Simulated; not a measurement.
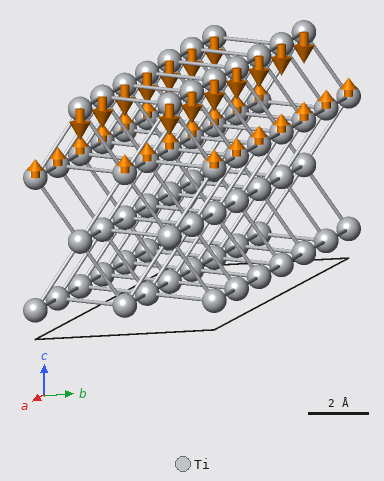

This is a constrained relaxation of a slab of composition Ti (cut from the Im-3m phase). The starting structure is drawn; orange arrows show the displacements, 10 times their true length.

A ball-and-stick model of the 1 × 2 repeat of the cell, outlined in the plane, without the vacuum, seen slightly off an axis.

Case: flat (1 1 0) slab. 12 atoms are held fixed.

All numbers below come from DFT PBEsol, scalar-relativistic, plane waves, PAW.

The input:
```yaml
crystal:
  lattice:
    - [16.6808554386, 0.0, 0.0]
    - [-1.8534283821, 2.6211435548, 0.0]
    - [0.0, 0.0, 21.0799076217]
  atoms:
    - { symbol: Ti, position: [0.0, 0.0, 0.0711578071] }
    - { symbol: Ti, position: [0.0, 0.5, 0.1788421929] }
    - { symbol: Ti, position: [0.1666666667, 1.0, 0.0711578071] }
    - { symbol: Ti, position: [0.1666666667, 0.5, 0.1788421929] }
    - { symbol: Ti, position: [0.3333333333, 1.0, 0.0711578071] }
    - { symbol: Ti, position: [0.3333333333, 0.5, 0.1788421929] }
    - { symbol: Ti, position: [0.5, 0.0, 0.0711578071] }
    - { symbol: Ti, position: [0.5, 0.5, 0.1788421929] }
    - { symbol: Ti, position: [0.6666666667, 1.0, 0.0711578071] }
    - { symbol: Ti, position: [0.6666666667, 0.5, 0.1788421929] }
    - { symbol: Ti, position: [0.8333333333, 1.0, 0.0711578071] }
    - { symbol: Ti, position: [0.8333333333, 0.5, 0.1788421929] }
    - { symbol: Ti, position: [1.0, 1.0, 0.2865265787] }
    - { symbol: Ti, position: [1.0, 0.5, 0.3942109646] }
    - { symbol: Ti, position: [0.1666666667, 1.0, 0.2865265787] }
    - { symbol: Ti, position: [0.1666666667, 0.5, 0.3942109646] }
    - { symbol: Ti, position: [0.3333333333, 1.0, 0.2865265787] }
    - { symbol: Ti, position: [0.3333333333, 0.5, 0.3942109646] }
    - { symbol: Ti, position: [0.5, 1.0, 0.2865265787] }
    - { symbol: Ti, position: [0.5, 0.5, 0.3942109646] }
    - { symbol: Ti, position: [0.6666666667, 1.0, 0.2865265787] }
    - { symbol: Ti, position: [0.6666666667, 0.5, 0.3942109646] }
    - { symbol: Ti, position: [0.8333333333, 1.0, 0.2865265787] }
    - { symbol: Ti, position: [0.8333333333, 0.5, 0.3942109646] }
basis:
  ecutwfc: 420
kpoints:
  mp_grid: { grid: [3, 14, 1] }
hamiltonian:
  xc: pbesol
scf:
  occupations: { method: gaussian, width: 0.1 }
output:
  forces: true
  eigenvalues: true
  populations: true
  write_density: true
  write_potential: true
  elf: true
  volumetric_format: npy
relax:
  adjacent_minimum: "off"
  f_tol: 0.02
  max_steps: 45
  constraints: [{ sites: [0, 1, 2, 3, 4, 5, 6, 7, 8, 9, 10, 11] }]
efield:
  axis: 3
  dipole_correction: true
  ramp_width: 0.04
```

Run as
```bash
dft run input.yaml --threads 4 --pin off --max-ram 11264MiB --backend cpu --events-out ev --progress --plain --runs-dir out
```

**Describe the change and its energy.**

The largest moves, 0.11 Å, are those of Ti14, Ti16, Ti18, Ti20, Ti22 and Ti24. Ti14 goes along the normal (−c). The cell doesn't change. Some distances before and after: Ti13–Ti14 2.780 → 2.642 Å, Ti13–Ti16 3.210 → 3.091 Å, Ti10–Ti21 2.780 → 2.833 Å. Among the angles between lasting bonds that change: Ti13–Ti14–Ti13 70.5° → 74.8°. After 3 geometry steps the energy has fallen by 0.275 eV per cell of the calculation. Largest force component left free by the constraints: 0.54 eV/Å at the start, 0.01 eV/Å at the end. Cost: 7.9 min on 4 threads of Intel(R) Xeon(R) Platinum 8259CL CPU @ 2.50GHz (Skylake/Cascade Lake), on a shared host, peak memory 4.6 GiB.
